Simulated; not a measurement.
# Calculations on Ag3Sn

**1. Relaxation**

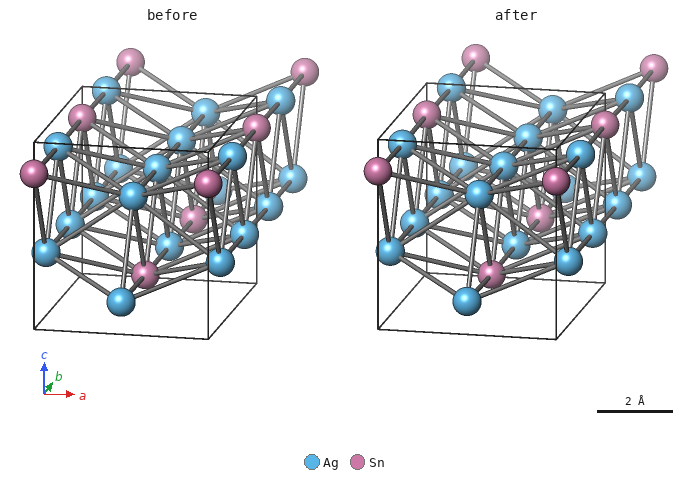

The structure of a crystal of Ag3Sn (set up in Pmmn) before (left) and after (right) a relaxation, at one scale.

Style: ball-and-stick. Shown: the cell of the calculation, repeated 1 × 2 × 1 with one cell outlined, slightly off an axis.

The calculation used an electronic-structure code, DFT PBE, scalar-relativistic, plane waves, PAW. (plane-wave cutoff 420 eV; k-point mesh 8 × 6 × 8; occupations gaussian; smearing width 0.1 eV; no spin polarisation; cell and atoms relaxed; force threshold 0.005 eV/Å; at most 80 steps)

Summarise the run.

The largest moves relative to the cell, 0.010 Å, are those of Ag atoms. By element the largest moves are Ag 0.010 Å, Sn 0.009 Å. The drawn cell changes as follows: a 4.780 → 4.888 Å (+2.2 %), b 5.968 → 6.042 Å (+1.2 %), c 5.184 → 5.261 Å (+1.5 %); the volume changes by +5.1 %. Near-neighbour distances that change, for instance: Ag–Sn 2.973 → 3.032 Å, Ag–Ag 2.928 → 2.985 Å, Ag–Ag 2.944 → 3.001 Å, Ag–Sn 2.949 → 3.006 Å. The space group stays Pmmn (No. 59). After 3 accepted moves (5 points after the start) the energy has fallen by 12.5 meV per atom. The largest force component goes from 0.032 to 0.0023 eV/Å. The pressure goes from 4.43 to −0.01 GPa. The line search rejected the trial step at point 1 of the run, counted from 0. At 1 point the geometry stayed and the basis and grid were re-selected for the new cell (energy shift of 0.3 meV per atom at most each time).

**2. Relaxation**

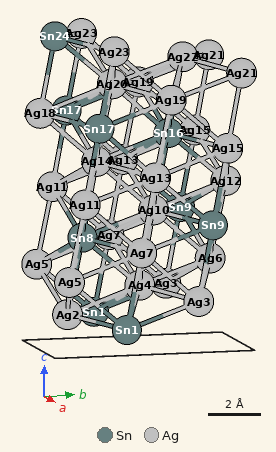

Starting structure of a slab of composition Ag₃Sn (cut from the Pmmn phase). Style: ball-and-stick. Shown: the cell of the calculation, outlined in the plane, without the vacuum, slightly off an axis.

Case: (0 1 1) slab, atoms relaxed. The slab is the (0 1 1) face of Ag3Sn.

All numbers below come from DFT PBE, scalar-relativistic, plane waves, PAW.

Input
```yaml
crystal:
  lattice:
    - [4.8876061457, 0.0, 0.0]
    - [0.0, 8.0118159338, 0.0]
    - [0.0, 0.0, 26.2453231535]
  atoms:
    - { symbol: Sn, position: [0.0, 0.3591952758, 0.2857651992] }
    - { symbol: Ag, position: [0.5, 0.1442506995, 0.2977135523] }
    - { symbol: Ag, position: [0.0, 0.7193298092, 0.3240347914] }
    - { symbol: Ag, position: [0.5, 0.5063180609, 0.3373435145] }
    - { symbol: Ag, position: [0.0, 0.0717729822, 0.3602907049] }
    - { symbol: Ag, position: [0.5, 0.8587612339, 0.3735994281] }
    - { symbol: Ag, position: [0.0, 0.4338403436, 0.3999206671] }
    - { symbol: Sn, position: [0.5, 0.2188957674, 0.4118690202] }
    - { symbol: Sn, position: [0.0, 0.790431693, 0.4369480895] }
    - { symbol: Ag, position: [0.5, 0.5754871168, 0.4488964426] }
    - { symbol: Ag, position: [0.0, 0.1505662265, 0.4752176816] }
    - { symbol: Ag, position: [0.5, 0.9375544781, 0.4885264048] }
    - { symbol: Ag, position: [0.0, 0.5030093995, 0.5114735952] }
    - { symbol: Ag, position: [0.5, 0.2899976511, 0.5247823184] }
    - { symbol: Ag, position: [0.0, 0.8650767608, 0.5511035574] }
    - { symbol: Sn, position: [0.5, 0.6501321846, 0.5630519105] }
    - { symbol: Sn, position: [0.0, 0.2216681102, 0.5881309798] }
    - { symbol: Ag, position: [0.5, 0.006723534, 0.6000793329] }
    - { symbol: Ag, position: [0.0, 0.5818026437, 0.6264005719] }
    - { symbol: Ag, position: [0.5, 0.3687908954, 0.6397092951] }
    - { symbol: Ag, position: [0.0, 0.9342458167, 0.6626564855] }
    - { symbol: Ag, position: [0.5, 0.7212340684, 0.6759652086] }
    - { symbol: Ag, position: [0.0, 0.2963131781, 0.7022864477] }
    - { symbol: Sn, position: [0.5, 0.0813686018, 0.7142348008] }
basis:
  ecutwfc: 420
kpoints:
  mp_grid: { grid: [7, 5, 1] }
hamiltonian:
  xc: pbe
scf:
  occupations: { method: gaussian, width: 0.1 }
output:
  forces: true
  eigenvalues: true
  write_density: true
  write_potential: true
  elf: true
  volumetric_format: npy
relax:
  adjacent_minimum: "off"
  f_tol: 0.02
  max_steps: 60
efield:
  axis: 3
  dipole_correction: true
  ramp_width: 0.04
```

Command:
```bash
dft run input.yaml --threads 4 --pin off --max-ram 10240MiB --backend cpu --events-out ev --progress --plain --runs-dir out
```

Question: Predict the outcome.

Answer: The energy falls by 0.303 eV per cell of the calculation in 4 geometry steps. Largest force component: 0.34 eV/Å at the start, 0.011 eV/Å at the end. The largest moves relative to the layer's centre, 0.24 Å, are those of Ag5 and Ag20. Ag20 goes at 22° to the normal (+c side). By element the largest moves are Ag 0.24 Å, Sn 0.08 Å. The cell doesn't change. Among the contacts that change: Ag14–Ag20 3.082 → 3.394 Å, Ag13–Ag19 3.082 → 3.288 Å, Ag21–Ag23 3.082 → 2.910 Å, Ag22–Sn24 3.055 → 2.904 Å.

History of the run:

```json
{"step": "0", "E − E(0), meV/atom": "0.00", "largest force component, eV/Å": "0.3365"}
{"step": "1", "E − E(0), meV/atom": "-10.39", "largest force component, eV/Å": "0.1212"}
{"step": "2", "E − E(0), meV/atom": "-12.37", "largest force component, eV/Å": "0.0445"}
{"step": "3", "E − E(0), meV/atom": "-12.58", "largest force component, eV/Å": "0.0239"}
{"step": "4", "E − E(0), meV/atom": "-12.62", "largest force component, eV/Å": "0.0106"}
```

The end point in the same view:

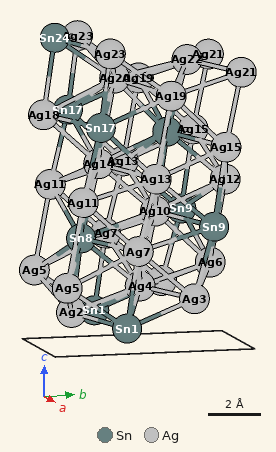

**3. A change**

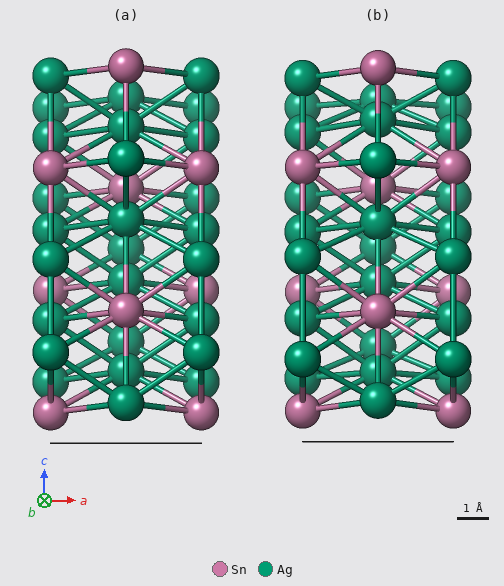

Left: a (0 1 1) slab of Ag3Sn as cut from the relaxed bulk. Right: the same structure after one change, at the same scale. Style: ball-and-stick. Shown: the cell of the calculation, outlined in the plane, without the vacuum, along the b axis.

Theory: DFT PBE, scalar-relativistic, plane waves, PAW. Set-up: plane-wave cutoff 420 eV; occupations gaussian; smearing width 0.1 eV; no spin polarisation. The k-mesh is chosen for each cell (7×5×9, 7×5×1).

The atoms of the slab are relaxed at the bulk's in-plane cell.

What does the change do?

The surface energy (mean of the two faces) falls from 0.75 to 0.69 J/m². The top spacing, between the Sn and Ag planes, goes from 0.31 to 0.33 Å (+6.7 %), the bottom one (Sn to Ag) from 0.31 to 0.33 Å (+6.7 %). The lattice vectors keep their values. The largest moves relative to the layer's centre, 0.24 Å, are those of Ag atoms. By element the largest moves are Ag 0.24 Å, Sn 0.08 Å. Among the bonded contacts that change: Ag–Ag 3.082 → 2.910 to 3.394 Å, Ag–Sn 3.009 → 2.904 to 3.161 Å, Ag–Sn 3.055 → 2.904 to 3.137 Å, Ag–Ag 3.002 → 2.886 to 3.085 Å.

Wall times, where recorded: PBE single point (2 runs, 8 to 24 atoms), 30 s to 3.8 min each; PBE relaxation (24 atoms), 17 min. They ran on 4 threads of Intel Xeon Platinum 8259CL (Skylake/Cascade Lake). The times give a sense of scale, and aren't a controlled comparison. The hosts were shared with other jobs. The program was a development build.
